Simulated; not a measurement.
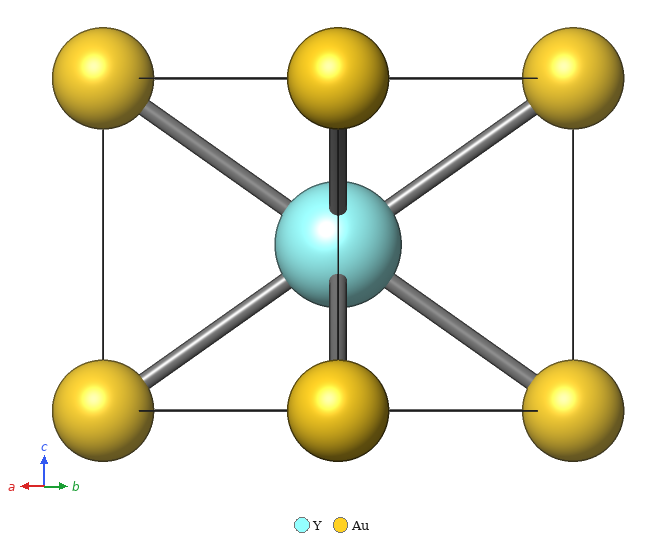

Shown here is a ball-and-stick view of the crystal, taken along [110]. The conventional unit cell is outlined; an atom on or near a face, edge or corner is repeated at each equivalent position.

Size of the cell: a = 3.72 Å, b = 3.72 Å, c = 3.72 Å, α = 90.00°, β = 90.00°, γ = 90.00°.

Pairs joined by sticks: Au–Y up to 3.61 Å (cut-off distances).

The composition is YAu.

### To which atoms is each Y bonded?

Each Y has eight Au in a cubic arrangement at about 3.2 Å.

### Describe the connectivity.

The bonds build a three-dimensional framework.

Its origin is a structure as deposited in the Crystallography Open Database. The cell was then strained or its atoms displaced on purpose. A calculation with the program used it as input.

At this level of theory the cell isn't at rest (stretched, at -7 GPa), so its distances can differ from those at equilibrium, the more so the softer the solid.

The PBE single point behind this (2 atoms in its input) took 4.2 s on one thread (processor not recorded). The program was a development build.
